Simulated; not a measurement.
# Geometry relaxation of Rb$_{3}$Sb (part 2 of 2)

Rb$_{3}$Sb (Fm-3m, 4 atoms in the cell); DFT PBE, scalar-relativistic, plane waves, PAW, no spin polarisation; cutoff 420 eV, 8×8×8 k-mesh, Gaussian smearing of 0.02 eV. The structure derives from a Materials Project entry.

Output, continued
```
--- Per-component energies (eV) ---
  E_band       = -466.589522
  E_kinetic    = 783.743148
  E_local      = -3652.741610  (includes V_loc(G=0)·N_el)
  E_nonlocal   = 882.622129
  E_hartree    = 1316.911265
  E_xc         = -529.855667
  E_vxc        = -506.622426  (∫ρ·V_xc dr)
  E_paw        = -12430.435023  (= ΣΔE_a)
  E_vpaw       = -607.413416  (= ΣTr[D̂ρ^β])
  E_aug_tail   = -0.000004  (compensation charges beyond the density's cutoff)
  E_ewald      = -2658.113180
  E_smearing   = -0.000000  (= −TS)
  E_closure    = 0.000000  (closes the sum)
  Σ components = -16287.868942   (vs F -16287.868942, Δ=0.00e0)
--- Forces (eV/Å), atoms counted from 1 ---
  atom   1  Rb    -0.00000000     0.00000000     0.00000000
  atom   2  Rb    -0.00000000     0.00000000     0.00000000
  atom   3  Rb     0.00000000    -0.00000000    -0.00000000
  atom   4  Sb     0.00000000    -0.00000000    -0.00000000
  max |Σ_I F_I| component: 1.85e-17 eV/Å
--- Stress (GPa, compression-positive) ---
        0.013389       0.000000      -0.000000
        0.000000       0.013389      -0.000000
       -0.000000       0.000000       0.013389
  P = ⅓ Tr σ = 0.0134 GPa (0.134 kbar)
--- Band table (eV; the first three rows and the last of 29) ---
  k-point 0: bands = ["-23.6821", "-22.7047", "-22.6867", "-22.1548", "-22.1548", "-22.1548", "-22.1513", "-22.1513", "-7.8118", "-7.8118", "-7.8118", "-6.9010", "-6.9010", "-6.9010", "-6.7368", "-6.7368", "-6.7368", "-2.3628", "4.6720", "4.6720", "4.6720", "5.2233", "7.0845", "7.0845", "8.3734", "8.3734"]
  k-point 1: bands = ["-23.6818", "-22.7042", "-22.6876", "-22.1548", "-22.1548", "-22.1548", "-22.1513", "-22.1513", "-7.8146", "-7.8146", "-7.8139", "-6.8940", "-6.8940", "-6.8881", "-6.7541", "-6.7411", "-6.7411", "-2.3381", "4.3141", "4.6591", "4.6591", "5.7598", "7.2101", "7.2101", "8.1780", "8.3731"]
  k-point 2: bands = ["-23.6812", "-22.7028", "-22.6899", "-22.1548", "-22.1548", "-22.1546", "-22.1513", "-22.1513", "-7.8213", "-7.8213", "-7.8182", "-6.8758", "-6.8758", "-6.8588", "-6.7937", "-6.7531", "-6.7531", "-2.2813", "3.9781", "4.6337", "4.6337", "6.5112", "7.5393", "7.5393", "7.9563", "8.3881"]
  k-point 28: bands = ["-23.6796", "-22.6974", "-22.6974", "-22.1548", "-22.1545", "-22.1545", "-22.1513", "-22.1513", "-7.8602", "-7.8212", "-7.8212", "-6.9379", "-6.8681", "-6.7980", "-6.7980", "-6.7462", "-6.7444", "-2.1813", "4.2372", "4.2372", "4.6246", "6.5110", "7.6663", "7.6663", "8.5170", "8.8793"]
--- Relaxed structure (3 steps of the walk, 3 accepted, 1 SCFs on fresh bases) ---
  F+E_penalty+E_count = -16287.86894187 eV   max|allowed force component| = 1.145e-16 eV/Å   (the final SCF, on the basis selected at the relaxed cell)
  cell:  # Å, volume = 180.0587 Å³
    - [1.6430584426387932e-34, 4.481892128183701, 4.481892128183701]
    - [4.481892128183701, 1.4171503466490867e-34, 4.481892128183701]
    - [4.481892128183701, 4.481892128183701, -8.14960968308242e-34]
  atoms:
    - { symbol: Rb, position: [4.781638773041907e-34, -3.056853568280755e-34, -4.4556951122996416e-34] }
    - { symbol: Rb, position: [0.75, 0.75, 0.75] }
    - { symbol: Rb, position: [0.25, 0.25, 0.25] }
    - { symbol: Sb, position: [0.5, 0.5, 0.5] }
```

Trajectory as extended XYZ (Å, eV, eV/Å), 4 frames, from step=1 to step=4
```
4
Lattice="0.0000 4.4316 4.4316 4.4316 0.0000 4.4316 4.4316 4.4316 0.0000" Properties=species:S:1:pos:R:3:forces:R:3 step=1 energy=-16287.86116 pressure_GPa=0.41
Rb    0.0000    0.0000    0.0000    0.0000   0.0000   0.0000
Rb    6.6474    6.6474    6.6474    0.0000   0.0000   0.0000
Rb    2.2158    2.2158    2.2158    0.0000   0.0000   0.0000
Sb    4.4316    4.4316    4.4316    0.0000   0.0000   0.0000
4
Lattice="0.0000 4.4496 4.4496 4.4496 0.0000 4.4496 4.4496 4.4496 0.0000" Properties=species:S:1:pos:R:3:forces:R:3 step=2 energy=-16287.86559 pressure_GPa=0.26
Rb    0.0000    0.0000    0.0000    0.0000   0.0000   0.0000
Rb    6.6744    6.6744    6.6744    0.0000   0.0000   0.0000
Rb    2.2248    2.2248    2.2248    0.0000   0.0000   0.0000
Sb    4.4496    4.4496    4.4496    0.0000   0.0000   0.0000
4
Lattice="0.0000 4.4819 4.4819 4.4819 0.0000 4.4819 4.4819 4.4819 0.0000" Properties=species:S:1:pos:R:3:forces:R:3 step=3 energy=-16287.86876 pressure_GPa=0.01
Rb    0.0000    0.0000    0.0000    0.0000   0.0000   0.0000
Rb    6.7228    6.7228    6.7228    0.0000   0.0000   0.0000
Rb    2.2409    2.2409    2.2409    0.0000   0.0000   0.0000
Sb    4.4819    4.4819    4.4819    0.0000   0.0000   0.0000
4
Lattice="0.0000 4.4819 4.4819 4.4819 0.0000 4.4819 4.4819 4.4819 0.0000" Properties=species:S:1:pos:R:3:forces:R:3 step=4 energy=-16287.86894 pressure_GPa=0.01
Rb    0.0000    0.0000    0.0000    0.0000   0.0000   0.0000
Rb    6.7228    6.7228    6.7228    0.0000   0.0000   0.0000
Rb    2.2409    2.2409    2.2409    0.0000   0.0000   0.0000
Sb    4.4819    4.4819    4.4819    0.0000   0.0000   0.0000
```

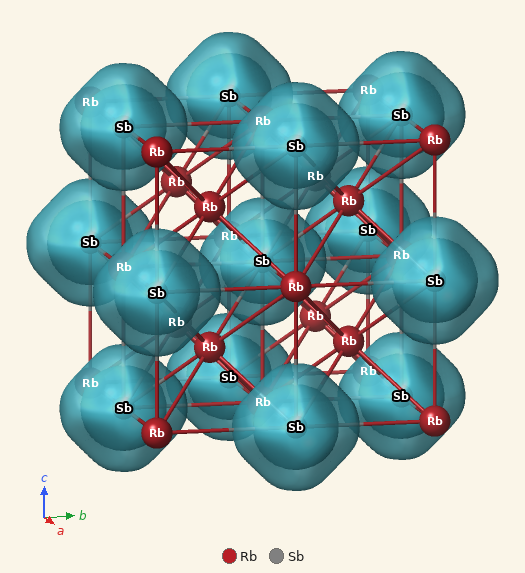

*Isosurface of the ELF at 0.65 (cyan), seen slightly off an axis. Core shells and regions of very low density are left out. Sticks mark near contacts. The outline is the cell set on symmetry axes.*

Values along some short contacts: Rb–Rb (3.88 Å): the ELF is about 0 at the midpoint. In a PAW calculation such maps are meaningful between the atoms, not at the nuclei.

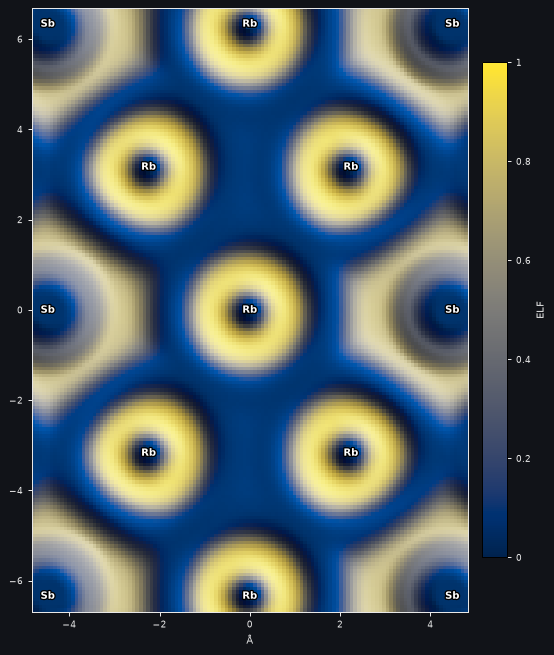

*ELF on the (110) plane of the conventional cell.*

Atoms in the plane: Rb and Sb. Rb–Rb (3.88 Å): the ELF is about 0 at the midpoint. Rb–Sb (4.48 Å): the ELF peaks at about 0.75 in the valence shell of Sb, 1.6 Å from its nucleus, and drops to about 0.05 between the two atoms, as expected for ionic bonding with no shared pair. The strong features right at Rb lie inside the PAW spheres (semicore, d or f shells) and say nothing about bonding.

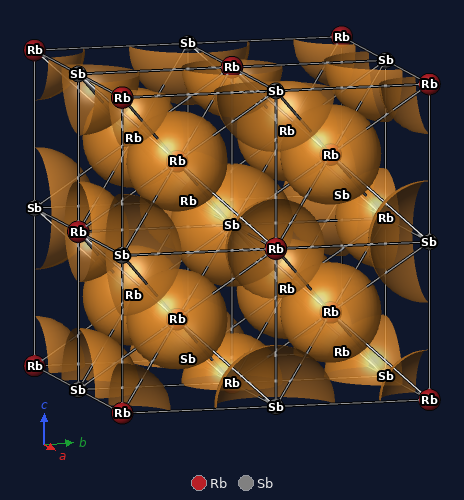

*Isosurface of the valence electron density at 0.1 e/Å³ (orange), seen slightly off an axis. Sticks mark near contacts. The outline is the cell set on symmetry axes.*

At this value the density breaks into separate islands; it holds about 90 % of the electrons treated as valence (semicore included). It is pinched off along the Rb–Sb (3.88 Å), Rb–Rb (3.88 Å) and Rb–Sb (4.48 Å) contacts. On the grid the lowest density along these lines, outside the cores, is 0.06 e/Å³ (Rb–Sb, 3.88 Å), 0.02 e/Å³ (Rb–Rb, 3.88 Å) and 0.03 e/Å³ (Rb–Sb, 4.48 Å).

This output came from the following input.

Input
```yaml
crystal:
  lattice:
    - [0.0, 4.4315862901, 4.4315862901]
    - [4.4315862901, 0.0, 4.4315862901]
    - [4.4315862901, 4.4315862901, 0.0]
  atoms:
    - { symbol: Rb, position: [0.0, 0.0, 0.0] }
    - { symbol: Rb, position: [0.75, 0.75, 0.75] }
    - { symbol: Rb, position: [0.25, 0.25, 0.25] }
    - { symbol: Sb, position: [0.5, 0.5, 0.5] }
basis:
  ecutwfc: 420
kpoints:
  mp_grid: { grid: [8, 8, 8] }
hamiltonian:
  xc: pbe
scf:
  occupations: { method: gaussian, width: 0.02 }
output:
  forces: true
  stress: true
  eigenvalues: true
  write_density: true
  write_potential: true
  elf: true
  volumetric_format: npy
relax:
  adjacent_minimum: "off"
  f_tol: 0.005
  max_steps: 80
  cell: { stress_tol: 0.05 }
```

Run as:
```bash
dft run input.yaml --threads 4 --pin off --max-ram 9216MiB --backend cpu --events-out ev --progress --plain --runs-dir out
```

Key numbers

```tsv
quantity	value
outcome	converged
space group (tolerance 0.01 Å)	Fm-3m (225)
electrons treated	42
free energy	−16287.8689 eV
Fermi energy	5.014 eV
gap on the k-point mesh	0.42 eV
pressure	0.01 GPa
final volume	180.06 Å³
largest force (length of the vector) at the end	under 0.001 eV/Å
final cell	a = 6.338 Å, b = 6.338 Å, c = 6.338 Å, α = 60.00°, β = 60.00°, γ = 60.00°
hardware	4 threads of Intel Xeon (Granite Rapids), 192 GiB of memory available, shared host
wall time	4.4 s (CPU time 16 s)
peak memory	0.59 GiB
```
